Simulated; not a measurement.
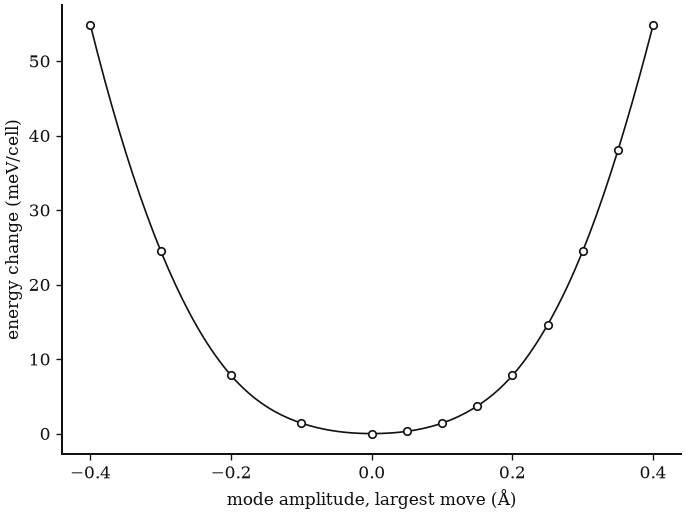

The picture above shows the energy change against mode amplitude.

Method: a normal mode of the cell frozen into a crystal at growing amplitude, by plane-wave density functional theory with PAW datasets, free energies less that of the undisturbed cell, pressure positive in compression; scalar-relativistic. Level: PBE with D3(BJ), no spin polarisation.

Question: For which of these solids was it computed?
A. Al, Fm-3m (No. 225), 15.8 Å³/atom
B. Si, Fm-3m (No. 225), 13.7 Å³/atom
C. MoSe₂, P6_3/mmc (No. 194), 19.7 Å³/atom

Answer: B, Si: energy change from 0.0 meV/cell to 54.8 meV/cell. The others give: MoSe₂, energy change from 0.0 meV/cell to 3970.9 meV/cell; Al, energy change from 0.0 meV/cell to 185.1 meV/cell.

For MoSe₂, limits of the calculation: gap closes along the scan on a mesh chosen for the insulator.

Timing: 28 of the runs behind this (PBE+D3(BJ) single point; inputs of 2 to 6 atoms) needed 7.3 to 73 s of wall time each (median 41 s), on 2 threads of Intel Xeon at 2.7 GHz. The hosts were shared with other jobs. The program was a development build.
